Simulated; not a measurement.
## Si (charge +2): nudged elastic band (part 3 of 3)

The same run, continued: Si (defect cell, 31 atoms in the cell, total charge +2); DFT PBE, scalar-relativistic, plane waves, PAW, no spin polarisation; cutoff 420 eV, 2×2×2 k-mesh, Gaussian smearing of 0.02 eV. The structure derives from an entry of the Crystallography Open Database.

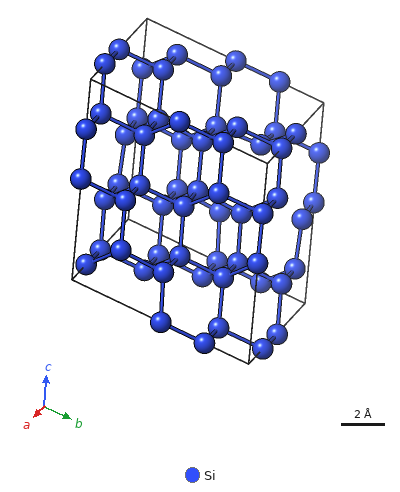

Fig. 1: The structure as given in the input (ball-and-stick view of the cell of the calculation, seen slightly off an axis).

The last band as extended XYZ, continued
```
31
Lattice="-5.4697 5.4697 -5.4697 5.4697 5.4697 5.4697 5.4697 -5.4697 -5.4697" Properties=species:S:1:pos:R:3:forces:R:3 image=1 energy=-19717.59461
Si    6.6494    1.5552   -1.1797    0.2015  -0.2015  -0.2015
Si    4.1014   -4.1146   -4.1180   -0.0067  -0.0138   0.0065
Si    4.0551    4.1494   -1.4615   -0.0855   0.0855  -0.0334
Si    1.3757    1.3737   -6.8454   -0.0147  -0.0010   0.0147
Si    1.4615   -1.3203   -4.0551    0.0334   0.0855   0.0855
Si    4.1180    1.3550   -4.1014   -0.0065  -0.0138   0.0067
Si    4.1180   -1.3666   -1.3798   -0.0065   0.0067  -0.0138
Si    1.3757    6.8288   -1.3611   -0.0147   0.0147  -0.0010
Si   -1.4023    1.3766   -4.0674    0.0013   0.0106  -0.0013
Si    1.3798    4.1031   -4.1180    0.0138   0.0067   0.0065
Si    4.0674    4.1371    4.1114    0.0013  -0.0013   0.0106
Si    1.3611    1.3591   -1.3757    0.0010   0.0147   0.0147
Si    4.0551    1.2733    1.4146   -0.0855  -0.0334   0.0855
Si   -4.0899    4.0866   -4.1014    0.0138   0.0065   0.0067
Si   -1.3683    4.0866   -1.3798   -0.0067   0.0065  -0.0138
Si    1.3583    4.1371    1.4023   -0.0106  -0.0013  -0.0013
Si    5.4675    0.0741   -2.6607   -0.0151  -0.0651  -0.0651
Si    8.1304    0.0741    0.0021    0.0651  -0.0651   0.0151
Si    2.7379    2.6860   -2.7518   -0.0222  -0.0094   0.0136
Si    0.0489   -0.0031   -8.2214    0.0094   0.0222   0.0136
Si    2.7518   -0.0031   -5.5186   -0.0136   0.0222  -0.0094
Si    2.7518   -2.7837   -2.7379   -0.0136  -0.0094   0.0222
Si    0.0489    5.4528   -2.7379    0.0094   0.0136   0.0222
Si    2.7567    5.4478    0.0414   -0.0467   0.0467   0.0048
Si   -0.0137    2.7228   -5.4559    0.0115   0.0157  -0.0115
Si    2.7567    2.7762    2.7130   -0.0467   0.0048   0.0467
Si   -0.0414   -0.0219   -2.7567   -0.0048   0.0467   0.0467
Si    2.7379   -0.0169   -0.0489   -0.0222   0.0136  -0.0094
Si   -0.0137    8.2182   -0.0120    0.0115  -0.0115   0.0157
Si   -2.8090    2.7370   -2.6607    0.0651   0.0151  -0.0651
Si    0.0120    2.7486    0.0137   -0.0157  -0.0115  -0.0115
31
Lattice="-5.4697 5.4697 -5.4697 5.4697 5.4697 5.4697 5.4697 -5.4697 -5.4697" Properties=species:S:1:pos:R:3:forces:R:3 image=2 energy=-19717.19996
Si    6.4056    1.7989   -0.9359    0.5712  -0.5712  -0.5712
Si    4.0947   -4.1052   -4.1159   -0.0150  -0.0554  -0.0108
Si    4.1302    4.0743   -1.4288   -0.1711   0.1711  -0.0562
Si    1.3854    1.3773   -6.8551   -0.0265   0.0013   0.0265
Si    1.4288   -1.3953   -4.1302    0.0562   0.1711   0.1711
Si    4.1159    1.3644   -4.0947    0.0108  -0.0554   0.0150
Si    4.1159   -1.3599   -1.3704    0.0108   0.0150  -0.0554
Si    1.3854    6.8191   -1.3575   -0.0265   0.0265   0.0013
Si   -1.4235    1.3641   -4.0461   -0.0210   0.0575   0.0210
Si    1.3704    4.1098   -4.1159    0.0554   0.0150  -0.0108
Si    4.0461    4.1584    4.0989   -0.0210   0.0210   0.0575
Si    1.3575    1.3494   -1.3854   -0.0013   0.0265   0.0265
Si    4.1302    1.3060    1.3395   -0.1711  -0.0562   0.1711
Si   -4.0993    4.0886   -4.0947    0.0554  -0.0108   0.0150
Si   -1.3749    4.0886   -1.3704   -0.0150  -0.0108  -0.0554
Si    1.3708    4.1584    1.4235   -0.0575   0.0210   0.0210
Si    5.4676    0.1195   -2.6154    0.0286   0.0373   0.0373
Si    8.0850    0.1195    0.0021   -0.0373   0.0373  -0.0286
Si    2.7420    2.6919   -2.7458   -0.0394  -0.0294  -0.0103
Si    0.0429   -0.0071   -8.2155    0.0294   0.0394  -0.0103
Si    2.7458   -0.0071   -5.5126    0.0103   0.0394  -0.0294
Si    2.7458   -2.7778   -2.7420    0.0103  -0.0294   0.0394
Si    0.0429    5.4587   -2.7420    0.0294  -0.0103   0.0394
Si    2.7830    5.4215    0.0313   -0.0657   0.0657   0.0373
Si   -0.0218    2.7145   -5.4479   -0.0035   0.0130   0.0035
Si    2.7830    2.7661    2.6866   -0.0657   0.0373   0.0657
Si   -0.0313   -0.0482   -2.7830   -0.0373   0.0657   0.0657
Si    2.7420   -0.0110   -0.0429   -0.0394  -0.0103  -0.0294
Si   -0.0218    8.2263   -0.0203   -0.0035   0.0035   0.0130
Si   -2.8543    2.7369   -2.6154   -0.0373  -0.0286   0.0373
Si    0.0203    2.7566    0.0218   -0.0130   0.0035   0.0035
31
Lattice="-5.4697 5.4697 -5.4697 5.4697 5.4697 5.4697 5.4697 -5.4697 -5.4697" Properties=species:S:1:pos:R:3:forces:R:3 image=3 energy=-19716.83256
Si    6.1534    2.0511   -0.6837    0.0000   0.0000   0.0000
Si    4.0942   -4.0805   -4.1040    0.0058  -0.0091   0.0014
Si    4.1979    4.0066   -1.3949   -0.0030   0.0030  -0.0069
Si    1.3900    1.3852   -6.8597   -0.0020   0.0007   0.0020
Si    1.3949   -1.4630   -4.1979    0.0069   0.0030   0.0030
Si    4.1040    1.3892   -4.0942   -0.0014  -0.0091  -0.0058
Si    4.1040   -1.3593   -1.3456   -0.0014  -0.0058  -0.0091
Si    1.3900    6.8145   -1.3496   -0.0020   0.0020   0.0007
Si   -1.4263    1.3500   -4.0433    0.0071   0.0018  -0.0071
Si    1.3456    4.1104   -4.1040    0.0091  -0.0058   0.0014
Si    4.0433    4.1612    4.0849    0.0071  -0.0071   0.0018
Si    1.3496    1.3448   -1.3900   -0.0007   0.0020   0.0020
Si    4.1979    1.3400    1.2718   -0.0030  -0.0069   0.0030
Si   -4.1241    4.1005   -4.0942    0.0091   0.0014  -0.0058
Si   -1.3755    4.1005   -1.3456    0.0058   0.0014  -0.0091
Si    1.3848    4.1612    1.4263   -0.0018  -0.0071  -0.0071
Si    5.4422    0.0956   -2.6392   -0.0069  -0.0030  -0.0030
Si    8.1089    0.0956    0.0275    0.0030  -0.0030   0.0069
Si    2.7429    2.7130   -2.7331   -0.0058   0.0091  -0.0014
Si    0.0218   -0.0081   -8.2028   -0.0091   0.0058  -0.0014
Si    2.7331   -0.0081   -5.4915    0.0014   0.0058   0.0091
Si    2.7331   -2.7566   -2.7429    0.0014   0.0091   0.0058
Si    0.0218    5.4714   -2.7429   -0.0091  -0.0014   0.0058
Si    2.7938    5.4108    0.0174   -0.0071   0.0071  -0.0018
Si   -0.0226    2.7170   -5.4471    0.0020  -0.0007  -0.0020
Si    2.7938    2.7522    2.6759   -0.0071  -0.0018   0.0071
Si   -0.0174   -0.0589   -2.7938    0.0018   0.0071   0.0071
Si    2.7429    0.0018   -0.0218   -0.0058  -0.0014   0.0091
Si   -0.0226    8.2271   -0.0178    0.0020  -0.0020  -0.0007
Si   -2.8305    2.7623   -2.6392    0.0030   0.0069  -0.0030
Si    0.0178    2.7574    0.0226    0.0007  -0.0020  -0.0020
31
Lattice="-5.4697 5.4697 -5.4697 5.4697 5.4697 5.4697 5.4697 -5.4697 -5.4697" Properties=species:S:1:pos:R:3:forces:R:3 image=4 energy=-19717.19995
Si    5.9012    2.3033   -0.4315   -0.5712   0.5712   0.5712
Si    4.0951   -4.0593   -4.0913    0.0394   0.0294   0.0103
Si    4.2217    3.9828   -1.3695    0.0373  -0.0373   0.0286
Si    1.3892    1.3877   -6.8589    0.0035  -0.0130  -0.0035
Si    1.3695   -1.4869   -4.2217   -0.0286  -0.0373  -0.0373
Si    4.0913    1.4104   -4.0951   -0.0103   0.0294  -0.0394
Si    4.0913   -1.3603   -1.3245   -0.0103  -0.0394   0.0294
Si    1.3892    6.8153   -1.3471    0.0035  -0.0035  -0.0130
Si   -1.4156    1.3362   -4.0541    0.0657  -0.0373  -0.0657
Si    1.3245    4.1094   -4.0913   -0.0294  -0.0394   0.0103
Si    4.0541    4.1505    4.0710    0.0657  -0.0657  -0.0373
Si    1.3471    1.3456   -1.3892    0.0130  -0.0035  -0.0035
Si    4.2217    1.3653    1.2479    0.0373   0.0286  -0.0373
Si   -4.1452    4.1132   -4.0951   -0.0294   0.0103  -0.0394
Si   -1.3746    4.1132   -1.3245    0.0394   0.0103   0.0294
Si    1.3987    4.1505    1.4156    0.0373  -0.0657  -0.0657
Si    5.4082    0.0279   -2.7069   -0.0562  -0.1711  -0.1711
Si    8.1766    0.0279    0.0614    0.1711  -0.1711   0.0562
Si    2.7424    2.7378   -2.7211    0.0150   0.0554   0.0108
Si   -0.0030   -0.0075   -8.1908   -0.0554  -0.0150   0.0108
Si    2.7211   -0.0075   -5.4667   -0.0108  -0.0150   0.0554
Si    2.7211   -2.7319   -2.7424   -0.0108   0.0554  -0.0150
Si   -0.0030    5.4834   -2.7424   -0.0554   0.0108  -0.0150
Si    2.7910    5.4136    0.0033    0.0210  -0.0210  -0.0575
Si   -0.0180    2.7249   -5.4517    0.0265  -0.0013  -0.0265
Si    2.7910    2.7382    2.6787    0.0210  -0.0575  -0.0210
Si   -0.0033   -0.0561   -2.7910    0.0575  -0.0210  -0.0210
Si    2.7424    0.0137    0.0030    0.0150   0.0108   0.0554
Si   -0.0180    8.2225   -0.0099    0.0265  -0.0265  -0.0013
Si   -2.7628    2.7963   -2.7069    0.1711   0.0562  -0.1711
Si    0.0099    2.7528    0.0180    0.0013  -0.0265  -0.0265
31
Lattice="-5.4697 5.4697 -5.4697 5.4697 5.4697 5.4697 5.4697 -5.4697 -5.4697" Properties=species:S:1:pos:R:3:forces:R:3 image=5 energy=-19717.59461
Si    5.6574    2.5471   -0.1877   -0.2015   0.2015   0.2015
Si    4.0992   -4.0534   -4.0853    0.0222   0.0094  -0.0136
Si    4.1764    4.0281   -1.3696   -0.0651   0.0651  -0.0150
Si    1.3811    1.3794   -6.8508   -0.0115  -0.0157   0.0115
Si    1.3696   -1.4416   -4.1764    0.0150   0.0651   0.0651
Si    4.0853    1.4163   -4.0992    0.0136   0.0094  -0.0222
Si    4.0853   -1.3644   -1.3185    0.0136  -0.0222   0.0094
Si    1.3811    6.8234   -1.3554   -0.0115   0.0115  -0.0157
Si   -1.3893    1.3260   -4.0804    0.0467  -0.0048  -0.0467
Si    1.3185    4.1053   -4.0853   -0.0094  -0.0222  -0.0136
Si    4.0804    4.1241    4.0609    0.0467  -0.0467  -0.0048
Si    1.3554    1.3537   -1.3811    0.0157   0.0115   0.0115
Si    4.1764    1.3653    1.2933   -0.0651  -0.0150   0.0651
Si   -4.1511    4.1192   -4.0992   -0.0094  -0.0136  -0.0222
Si   -1.3705    4.1192   -1.3185    0.0222  -0.0136   0.0094
Si    1.4088    4.1241    1.3893    0.0048  -0.0467  -0.0467
Si    5.3756   -0.0472   -2.7820   -0.0334  -0.0855  -0.0855
Si    8.2517   -0.0472    0.0941    0.0855  -0.0855   0.0334
Si    2.7357    2.7472   -2.7191    0.0067   0.0138  -0.0065
Si   -0.0124   -0.0008   -8.1888   -0.0138  -0.0067  -0.0065
Si    2.7191   -0.0008   -5.4573    0.0065  -0.0067   0.0138
Si    2.7191   -2.7225   -2.7357    0.0065   0.0138  -0.0067
Si   -0.0124    5.4854   -2.7357   -0.0138  -0.0065  -0.0067
Si    2.7697    5.4348   -0.0091   -0.0013   0.0013  -0.0106
Si   -0.0083    2.7285   -5.4614    0.0147   0.0010  -0.0147
Si    2.7697    2.7257    2.7000   -0.0013  -0.0106   0.0013
Si    0.0091   -0.0349   -2.7697    0.0106   0.0013   0.0013
Si    2.7357    0.0157    0.0124    0.0067  -0.0065   0.0138
Si   -0.0083    8.2128   -0.0063    0.0147  -0.0147   0.0010
Si   -2.6877    2.8290   -2.7820    0.0855   0.0334  -0.0855
Si    0.0063    2.7431    0.0083   -0.0010  -0.0147  -0.0147
31
Lattice="-5.4697 5.4697 -5.4697 5.4697 5.4697 5.4697 5.4697 -5.4697 -5.4697" Properties=species:S:1:pos:R:3:forces:R:3 image=6 energy=-19717.68272
Si    5.4092    2.7953    0.0604    0.0009  -0.0009  -0.0009
Si    4.0978   -4.0647   -4.1067    0.0133   0.0094   0.0133
Si    4.1067    4.0978   -1.4050   -0.0133   0.0133  -0.0095
Si    1.3674    1.3674   -6.8371    0.0000   0.0000   0.0000
Si    1.4050   -1.3718   -4.1067    0.0094   0.0133   0.0133
Si    4.1067    1.4050   -4.0978   -0.0133   0.0095  -0.0133
Si    4.1067   -1.3630   -1.3298   -0.0133  -0.0133   0.0095
Si    1.3674    6.8371   -1.3674    0.0000   0.0000   0.0000
Si   -1.3718    1.3298   -4.0978    0.0133  -0.0094  -0.0133
Si    1.3298    4.1067   -4.1067   -0.0094  -0.0133   0.0133
Si    4.0978    4.1067    4.0647    0.0133  -0.0133  -0.0094
Si    1.3674    1.3674   -1.3674    0.0000   0.0000   0.0000
Si    4.1067    1.3298    1.3630   -0.0133  -0.0095   0.0133
Si   -4.1399    4.0978   -4.0978   -0.0094   0.0133  -0.0133
Si   -1.3718    4.0978   -1.3298    0.0133   0.0133   0.0094
Si    1.4050    4.1067    1.3718    0.0094  -0.0133  -0.0133
Si    5.4092   -0.0604   -2.7953    0.0009   0.0009   0.0009
Si    8.2649   -0.0604    0.0604   -0.0009   0.0010  -0.0010
Si    2.7294    2.7384   -2.7384    0.0014   0.0060  -0.0060
Si   -0.0035    0.0054   -8.2080   -0.0060  -0.0014  -0.0060
Si    2.7384    0.0054   -5.4662    0.0060  -0.0014   0.0060
Si    2.7384   -2.7313   -2.7294    0.0060   0.0060  -0.0014
Si   -0.0035    5.4662   -2.7294   -0.0060  -0.0060  -0.0014
Si    2.7384    5.4662   -0.0054    0.0060  -0.0060   0.0014
Si   -0.0035    2.7294   -5.4662   -0.0060   0.0014   0.0060
Si    2.7384    2.7294    2.7313    0.0060   0.0014  -0.0060
Si    0.0054   -0.0035   -2.7384   -0.0014  -0.0060  -0.0060
Si    2.7294   -0.0035    0.0035    0.0014  -0.0060   0.0060
Si   -0.0035    8.2080   -0.0054   -0.0060   0.0060   0.0014
Si   -2.6744    2.7953   -2.7953   -0.0009  -0.0010   0.0010
Si    0.0054    2.7384    0.0035   -0.0014   0.0060   0.0060
```

The PBE path search behind this (31 atoms in its input) took 1.7 min (wall time) on 4 threads of Intel Xeon Platinum 8488C (Sapphire Rapids), with a peak memory of 2.1 GiB. Launch command: `dft run input.yaml --threads 4 --pin off --max-ram 10240MiB --backend cpu --events-out ev --progress --plain --runs-dir out`. The host was shared with other jobs. The program was a development build.
